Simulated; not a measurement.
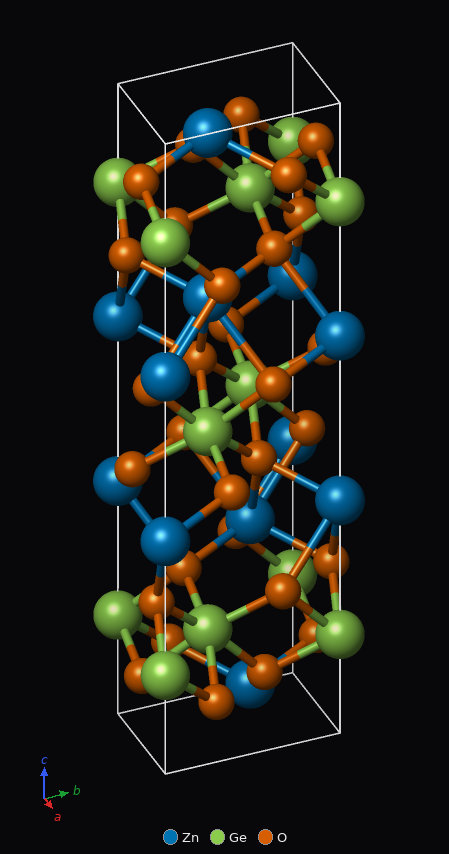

The structure above is drawn in ball-and-stick style and viewed slightly off an axis. The edges of the conventional unit cell are marked. Cell: a = 5.04 Å, b = 5.04 Å, c = 14.07 Å, α = 90.00°, β = 90.00°, γ = 120.00°.

Starting structure: a structure listed in the Materials Project. Earlier steps of the study may have refined or changed the cell and positions. The program was used for an electronic-structure calculation on it.

Q: State composition, symmetry and coordination.

A: The stoichiometry is ZnGeO$_{3}$. The atoms follow space group R-3 (No. 148); the Bravais lattice is rhombohedral (trigonal R). In the cell are 6 Zn, 6 Ge, 18 O, which makes 6 formula units. Every Zn atom has six O at about 2.0 to 2.4 Å as neighbours. The neighbours of Ge are six O in a distorted octahedral arrangement at about 1.9 to 2.0 Å. The neighbours of O are two Zn and two Ge (about 2.0 to 2.4 Å to Zn, 1.9 to 2.0 Å to Ge). The bonds build a three-dimensional framework.

Run with DFT r2SCAN, scalar-relativistic, plane waves, PAW and these settings: 500 eV cutoff, k-points about 0.25 Å⁻¹ apart, Gaussian smearing of 0.02 eV, no spin polarisation.

Q: What is the electronic character?

A: A semiconductor at this level, with a gap of 2.79 eV, indirect.

Q: How are the electrons shared out in a Bader analysis?

A: Zn +1.38 e; Ge +2.48 e; O -1.29 e.

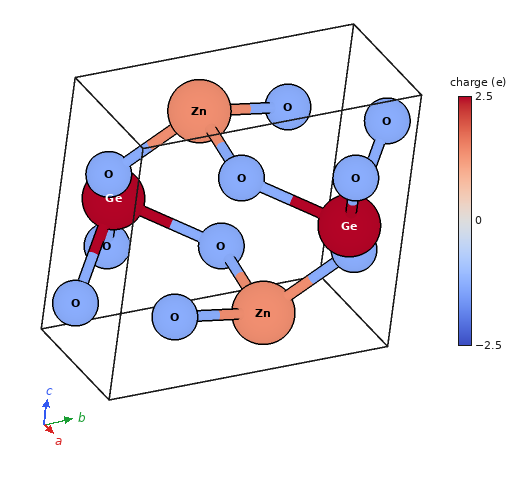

The atoms coloured by those charges. The run's cell of 10 atoms is drawn in a reduced setting, so axes and origin can differ from the first picture.

Q: Does this geometry sit at a stationary point of the energy?

A: No. The largest force is 0.30 eV/Å, on O. The pressure is -8.9 GPa, so the cell would contract.

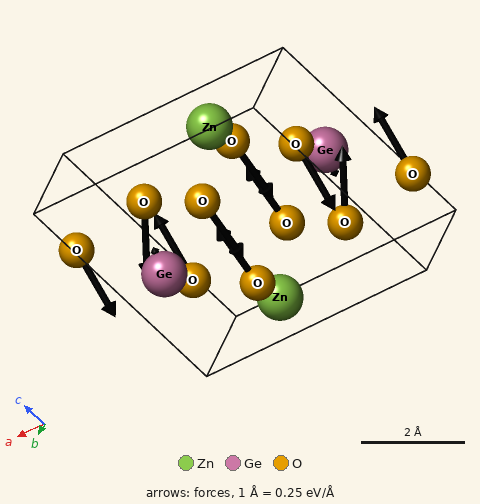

The forces as arrows. The run's cell of 10 atoms is drawn in a reduced setting, so axes and origin can differ from the first picture.

The r2SCAN single point behind this (10 atoms in its input) needed 3.8 min (wall time) on one thread of Arm Neoverse V2, with a peak memory of 1.1 GiB. Launch command: `dft run input.yaml --threads 1 --pin off --max-ram 2560MiB --backend cpu --events-out ev --progress --plain --runs-dir out`. The host was shared with other jobs. The program was a development build.
